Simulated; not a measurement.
# What a change does: single-point calculation on TiAl

System: TiAl (P-6m2, 2 atoms in the cell).
Method of run A: DFT r2SCAN, scalar-relativistic, plane waves, PAW, no spin polarisation.

The structure derives from a Materials Project entry. Text and figures count atoms from 1; the logs count them from 0 in places.

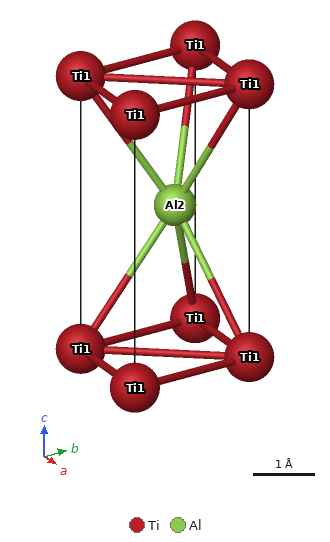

Figure 1. The input geometry (ball-and-stick view of the cell of the calculation, seen slightly off an axis; atoms are numbered from 1 in the order of the input). An atom can appear more than once, as a periodic image. Near neighbours in the periodic cell (some may lie outside the picture): Ti has 6 Al at 2.87 Å and 6 Ti at 2.87 Å; Al has 6 Al at 2.87 Å and 6 Ti at 2.87 Å.

## Input, run A
```yaml
crystal:
  lattice:
    - [2.8672622327, 0.0, 0.0]
    - [-1.4336311163, 2.4831219328, 0.0]
    - [0.0, 0.0, 4.678083]
  atoms:
    - { symbol: Ti, position: [0.0, 0.0, 0.0] }
    - { symbol: Al, position: [0.3333333333, 0.6666666667, 0.5] }
basis:
  ecutwfc: 500
kpoints:
  mp_grid: { grid: [18, 18, 10] }
hamiltonian:
  xc: r2scan
scf:
  occupations: { method: gaussian, width: 0.15 }
output:
  forces: true
  stress: true
  eigenvalues: true
  write_density: true
  write_potential: true
  elf: true
  volumetric_format: npy
```

Launched with:
```bash
dft run input.yaml --threads 1 --pin off --max-ram 2560MiB --backend cpu --events-out ev --progress --plain --runs-dir out
```

Hardware: 1 thread of Intel Xeon (Granite Rapids), 32 GiB of memory available, shared host.

## Output, shortened to warnings, some set-up lines, iterations and results (run A)
```
Basis set: ecut = 500 eV, 833 PW (Γ), exchange–correlation on 96×96×144 points (64 copies of the dense FFT grid, shifted against one another)
Symmetry: 12 space group operations
k-points: 222 of 3240 (time reversal used)
Initial density: superposition of atomic densities (neutral atoms: chi_scale 0, normalization atom), corrected by the library's trained network
[...]
SCF iter   1: F=—  HF=-3045.330559 eV  |F-HF|=—  |Δ(HF+E_count)|=         —  Δρ=1.75e-2  dr2=1.46e-1  dr2_τ=1.40e-2  ethr=1.77e-3  ⟨swp⟩=5.0  Hψ=13448  notcnv=0
SCF iter   2: F=—  HF=-3045.338788 eV  |F-HF|=—  |Δ(HF+E_count)|=   8.23e-3  Δρ=3.72e-3  dr2=3.17e-3  dr2_τ=1.74e-3  ethr=9.70e-4  ⟨swp⟩=3.0  Hψ=6635  notcnv=0  defer=43
SCF iter   3: F=—  HF=-3045.339519 eV  |F-HF|=—  |Δ(HF+E_count)|=   7.31e-4  Δρ=1.88e-3  dr2=6.47e-4  dr2_τ=1.01e-4  ethr=2.11e-5  ⟨swp⟩=2.0  Hψ=3743  notcnv=0  defer=43
SCF iter   4: F=—  HF=-3045.340036 eV  |F-HF|=—  |Δ(HF+E_count)|=   5.17e-4  Δρ=2.41e-4  dr2=1.54e-5  dr2_τ=1.38e-6  ethr=4.31e-6  ⟨swp⟩=2.9  Hψ=4331  notcnv=0  defer=43
SCF iter   5: F=—  HF=-3045.340047 eV  |F-HF|=—  |Δ(HF+E_count)|=   1.07e-5  Δρ=7.96e-5  dr2=7.00e-6  dr2_τ=1.24e-7  ethr=1.03e-7  ⟨swp⟩=2.4  Hψ=3759  notcnv=0  defer=43
SCF iter   6: F=-3045.340046 eV  HF=-3045.340046 eV  |F-HF|=4.33e-9  |Δ(HF+E_count)|=   1.26e-6  Δρ=1.28e-5  dr2=3.20e-8  dr2_τ=5.07e-9  ethr=6.67e-10  ⟨swp⟩=6.8  Hψ=14000  …
SCF 1 converged in 6 iterations: F = -3045.340046 eV  dr2 = 3.20e-8
SCF converged after 6 iterations
Free energy (F): -3045.340046 eV
Harris-Foulkes:  -3045.340046 eV  (|F-HF|=4.33e-9)
Internal energy: -3045.314596 eV  (E = F + TS)
E sigma→0 (E₀):  -3045.327321 eV
Entropy (-TS):   -0.025449 eV (-12.725 meV/atom)
Fermi energy:    10.422842 eV
--- Per-component energies (eV) ---
  E_band       = -183.996365
  E_kinetic    = 295.609027
  E_local      = -1152.669535  (includes V_loc(G=0)·N_el)
  E_nonlocal   = 17.115189
  E_hartree    = 496.638163
  E_xc         = -129.765111
  E_vxc        = -164.079612  (∫ρ·V_xc dr)
  E_paw        = -1529.945362  (= ΣΔE_a)
  E_vpaw       = -183.566795  (= ΣTr[D̂ρ^β])
  E_aug_tail   = 0.000093  (compensation charges beyond the density's cutoff)
  E_vtau       = 10.323390  (kinetic-family band-sum trace: ∫τ·v_τ [+ j·A + Jᵃ·Aᵃ] dr)
  E_ewald      = -1041.983494
  E_core_change = -0.313565  (= ΣΔE_core)
  E_smearing   = -0.025449  (= −TS)
  E_closure    = -0.000000  (closes the sum)
  Σ components = -3045.340046   (vs F -3045.340046, Δ=0.00e0)
--- Forces (eV/Å), atoms counted from 1 ---
  atom   1  Ti    -0.00000000     0.00000000     0.00000000
  atom   2  Al     0.00000000     0.00000000    -0.00000000
  max |Σ_I F_I| component: 4.34e-17 eV/Å
--- Stress (GPa, compression-positive) ---
       -0.490576      -0.000000       0.000000
       -0.000000      -0.490576       0.000000
        0.000000       0.000000      -2.294035
  P = ⅓ Tr σ = -1.0917 GPa (-10.917 kbar)
```

The input of run B differs as follows (lines with − go, lines with + come):
```diff
-  mp_grid: { grid: [18, 18, 10] }
+  mp_grid: { grid: [24, 24, 12] }
```

What does this change do to the results?

The free energy of run B is 0.6 meV per atom higher, which measures how much it depends on this numerical setting. The SCF takes 7 iterations against 6. The irreducible k-points go from 222 to 427. On the same kind of shared host run B took about 2 times as long.

## Output, shortened to warnings, some set-up lines, iterations and results (run B)
```
Basis set: ecut = 500 eV, 833 PW (Γ), exchange–correlation on 96×96×144 points (64 copies of the dense FFT grid, shifted against one another)
Symmetry: 12 space group operations
k-points: 427 of 6912 (time reversal used)
Initial density: superposition of atomic densities (neutral atoms: chi_scale 0, normalization atom), corrected by the library's trained network
[...]
SCF iter   1: F=—  HF=-3045.329576 eV  |F-HF|=—  |Δ(HF+E_count)|=         —  Δρ=1.76e-2  dr2=1.49e-1  dr2_τ=1.40e-2  ethr=1.77e-3  ⟨swp⟩=5.0  Hψ=25888  notcnv=0
SCF iter   2: F=—  HF=-3045.337532 eV  |F-HF|=—  |Δ(HF+E_count)|=   7.96e-3  Δρ=3.75e-3  dr2=3.14e-3  dr2_τ=1.80e-3  ethr=9.90e-4  ⟨swp⟩=3.0  Hψ=12733  notcnv=0  defer=81
SCF iter   3: F=—  HF=-3045.338280 eV  |F-HF|=—  |Δ(HF+E_count)|=   7.49e-4  Δρ=1.90e-3  dr2=6.50e-4  dr2_τ=1.01e-4  ethr=2.09e-5  ⟨swp⟩=2.0  Hψ=7311  notcnv=0  defer=81
SCF iter   4: F=—  HF=-3045.338807 eV  |F-HF|=—  |Δ(HF+E_count)|=   5.27e-4  Δρ=2.31e-4  dr2=7.11e-6  dr2_τ=1.68e-6  ethr=4.33e-6  ⟨swp⟩=2.9  Hψ=8341  notcnv=0  defer=81
SCF iter   5: F=—  HF=-3045.338819 eV  |F-HF|=—  |Δ(HF+E_count)|=   1.19e-5  Δρ=4.62e-5  dr2=2.32e-6  dr2_τ=3.12e-8  ethr=4.74e-8  ⟨swp⟩=2.0  Hψ=7696  notcnv=0  defer=81
SCF iter   6: F=—  HF=-3045.338818 eV  |F-HF|=—  |Δ(HF+E_count)|=   3.63e-7  Δρ=1.99e-5  dr2=3.06e-7  dr2_τ=1.10e-8  ethr=1.54e-8  ⟨swp⟩=2.0  Hψ=6267  notcnv=0  defer=81
SCF iter   7: F=-3045.338818 eV  HF=-3045.338818 eV  |F-HF|=5.17e-9  |Δ(HF+E_count)|=   4.19e-8  Δρ=4.31e-6  dr2=9.11e-9  dr2_τ=3.09e-10  ethr=6.67e-10  ⟨swp⟩=7.4  Hψ=23258  …
SCF 1 converged in 7 iterations: F = -3045.338818 eV  dr2 = 9.11e-9
SCF converged after 7 iterations
Free energy (F): -3045.338818 eV
Harris-Foulkes:  -3045.338818 eV  (|F-HF|=5.17e-9)
Internal energy: -3045.312292 eV  (E = F + TS)
E sigma→0 (E₀):  -3045.325555 eV
Entropy (-TS):   -0.026526 eV (-13.263 meV/atom)
Fermi energy:    10.423504 eV
--- Per-component energies (eV) ---
  E_band       = -183.996847
  E_kinetic    = 295.608100
  E_local      = -1152.659726  (includes V_loc(G=0)·N_el)
  E_nonlocal   = 17.112242
  E_hartree    = 496.632764
  E_xc         = -129.765213
  E_vxc        = -164.079259  (∫ρ·V_xc dr)
  E_paw        = -1529.943494  (= ΣΔE_a)
  E_vpaw       = -183.563848  (= ΣTr[D̂ρ^β])
  E_aug_tail   = 0.000093  (compensation charges beyond the density's cutoff)
  E_vtau       = 10.323051  (kinetic-family band-sum trace: ∫τ·v_τ [+ j·A + Jᵃ·Aᵃ] dr)
  E_ewald      = -1041.983494
  E_core_change = -0.313565  (= ΣΔE_core)
  E_smearing   = -0.026526  (= −TS)
  E_closure    = -0.000000  (closes the sum)
  Σ components = -3045.338818   (vs F -3045.338818, Δ=0.00e0)
--- Forces (eV/Å), atoms counted from 1 ---
  atom   1  Ti    -0.00000000     0.00000000     0.00000000
  atom   2  Al     0.00000000     0.00000000    -0.00000000
  max |Σ_I F_I| component: 4.39e-17 eV/Å
--- Stress (GPa, compression-positive) ---
       -0.445477      -0.000000       0.000000
       -0.000000      -0.445477       0.000000
        0.000000       0.000000      -2.315488
  P = ⅓ Tr σ = -1.0688 GPa (-10.688 kbar)
```

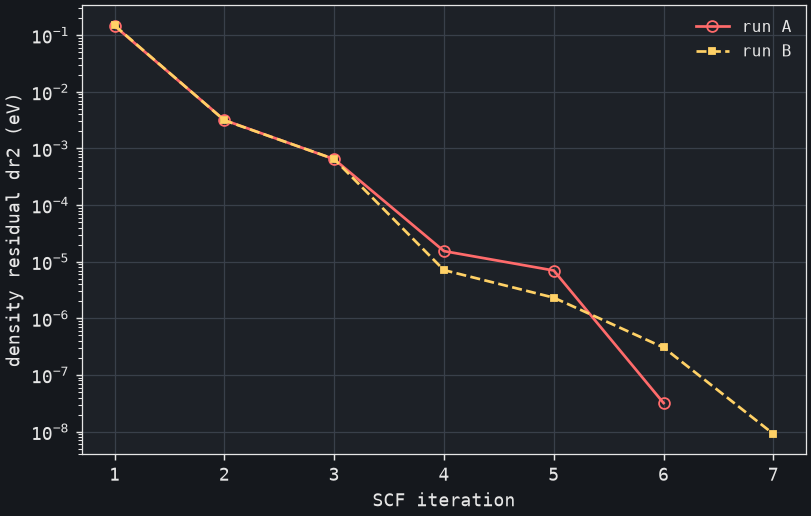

Figure 2. Convergence of the two runs: density residual dr2 against the SCF iteration. Run A takes 6 iterations in all, and run B takes 7.

## The two runs side by side

| quantity | run A | run B |
| --- | --- | --- |
| outcome | converged | converged |
| free energy per atom (eV) | −1522.6700 | −1522.6694 |
| energy per atom, smearing taken to zero (eV) | −1522.6637 | −1522.6628 |
| gap on the mesh (eV) | 0.00 | 0.00 |
| pressure (GPa) | −1.09 | −1.07 |
| largest force (eV/Å) | 0.000 | 0.000 |
| SCF iterations | 6 | 7 |
| irreducible k-points | 222 | 427 |
| plane waves at Γ | 833 | 833 |
| wall time (shared host) | 9.3 s | 18 s |
